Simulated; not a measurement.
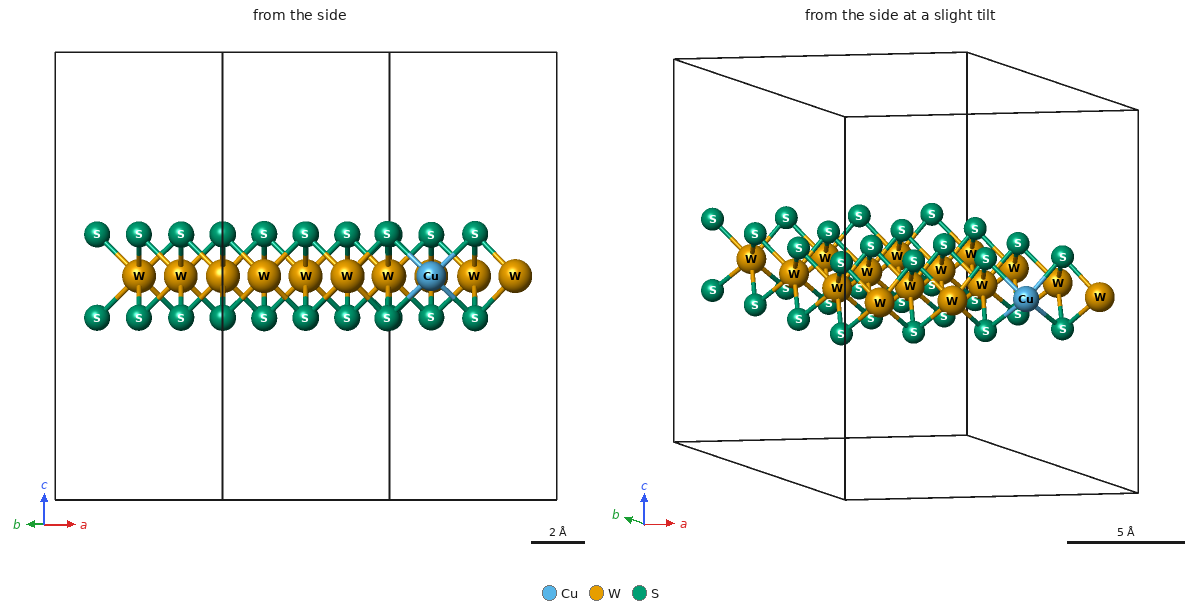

A ball-and-stick picture of a periodic sheet, seen from the side and from the side at a slight tilt. The surface normal points up in side views; the box is the simulation cell.

The cell holds 1 Cu, 15 W, 32 S.

Name the terminations.

Answer. The top face ends in S, the bottom face in S. The two faces are alike.

Give the thickness from the bottom atom to the top atom.

Answer. About 3.2 Å from the lowest to the highest atom, with about 14 Å of vacuum to the next image.

What is the order of the atomic planes, starting from the top?

Answer. Three planes: S / CuW15 / S.

Describe the bonding.

Answer. Cu is linked to six S in a trigonal prismatic arrangement at about 2.5 Å. The neighbours of W are six S in a trigonal prismatic arrangement at about 2.4 Å. Some metal-metal contacts may not be counted. The contacts within bonding distance build CuW15S32 layers parallel to the surface.

The structure was taken from a structure listed in the Materials Project, repeated into a supercell with a point defect put in. The atoms were relaxed in a fixed cell with DFT PBE+D3(BJ), scalar-relativistic, plane waves, PAW.

Time and hardware: the PBE+D3(BJ) relaxation behind this (48 atoms in its input) took 4.6 min of wall time on 4 threads of Intel Xeon 6975P-C (Granite Rapids), with a peak memory of 8.3 GiB. Command: `dft run input.yaml --threads 4 --pin off --max-ram 10240MiB --backend cpu --events-out ev --progress --plain --runs-dir out`. The host was shared, and the program was a development build.
